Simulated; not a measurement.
The input:

```
crystal:
  lattice:
    - [-6.11380261, 0.0, 0.0]
    - [0.0, -2.78954961, 2.73810202]
    - [0.0, 2.78954961, 2.73810202]
  atoms:
    - { symbol: Li, position: [0.5, 0.50166, 0.50166] }
    - { symbol: Li, position: [0.0, 0.50166, 0.50166] }
    - { symbol: S, position: [0.25, 0.47534, 0.99876] }
    - { symbol: S, position: [0.75, 0.99876, 0.47534] }
    - { symbol: H, position: [0.75, 0.98349, 0.13309] }
    - { symbol: H, position: [0.25, 0.13309, 0.98349] }
  symmetry: { tolerance: 0.0003 }
kpoints:
  mp_grid: { grid: [4, 7, 7], shift: [0, 0, 0] }
  band_path:
    path:
      - [0.0, 0.0, 0.0]
      - [0.0, -0.5, 0.5]
      - [0.0, -0.49086355, 0.50913645]
      - [0.0, 0.49086355, 0.49086355]
      - [0.0, 0.0, 0.0]
      - [-0.5, 0.0, 0.0]
      - [-0.5, 0.49086355, 0.49086355]
      - [-0.5, -0.49086355, 0.50913645]
      - [-0.5, -0.5, 0.5]
      - [0.0, -0.5, 0.5]
      - [0.0, 0.0, 0.0]
    npoints: 6
magnetization:
  spin_polarized: false
scf:
  occupations: { method: fermi_dirac }
  lower_state_search: "off"
  max_iter: 200
hamiltonian:
  pseudopotentials: { kind: paw }
  xc: r2scan
basis:
  ecutwfc: 500
  fft_grid_basis: typed
output:
  forces: true
  stress: true
  eigenvalues: true
  bader: true
  populations: true
  elf: true
  write_potential: true
  volumetric_format: npy
  dos:
    e_range: [-12, 8]
    de: 0.05
    projected: { site_lists: { H: [H], Li: [Li], S: [S] } }
checkpoint:
  read: saved_state
```

What Bader charges does it give?

The Bader charges are Li +0.89 e, H −0.05 e and S −0.83 e. Summed over the cell, Li gives up most (1.8 e) and S takes most (1.7 e). S has the largest basins, 35.9 Å³ on average, and Li the smallest, 3.8 Å³.

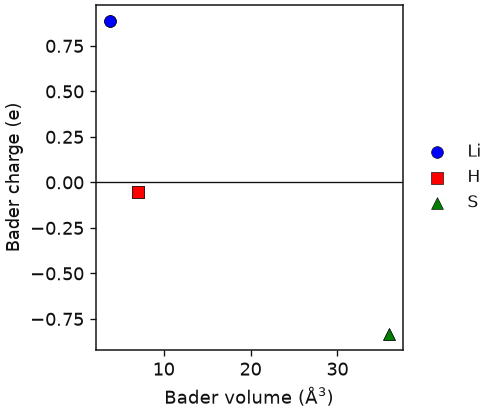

Bader charges of the atoms (positive: electrons lost), against the volumes of their basins.

Cost: the run behind this (6 atoms in its input) needed 99 s of wall time on one thread (processor not recorded). The program was a development build.
